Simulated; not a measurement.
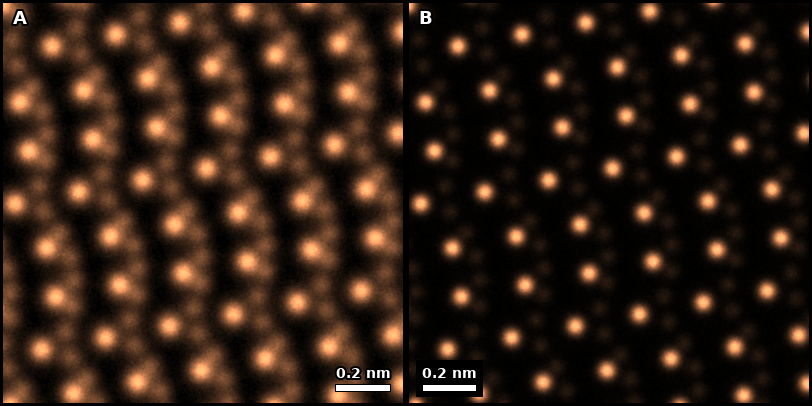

Two simulated images of the same area of GeO₂ (P3_121, No. 152) along [210], with a probe of 0.50 Å. One is incoherent Z contrast (Z^1.6 per atom), the other the projected potential of neutral atoms blurred by the probe (iDPC-like, thin sample). Brightness is counted from the darkest point of the image. Shot noise was added. Model: the end point of a relaxation with DFT PBEsol, scalar-relativistic, plane waves, PAW.

**Which panel is which, and how can one tell?**

B is the Z-contrast image and A the potential image. The columns of 1 O per repeat reach about 11 % of the brightest peak (1 Ge) in B but about 40 % in A, mainly since the potential grows much more slowly with atomic number.

A run of the PBEsol cell relaxation behind this (9 atoms in its input) took 29 s of wall time on 2 threads of Intel Xeon 6975P-C (Granite Rapids), with a peak memory of 0.57 GiB. The host was shared with other jobs. The program was a development build.
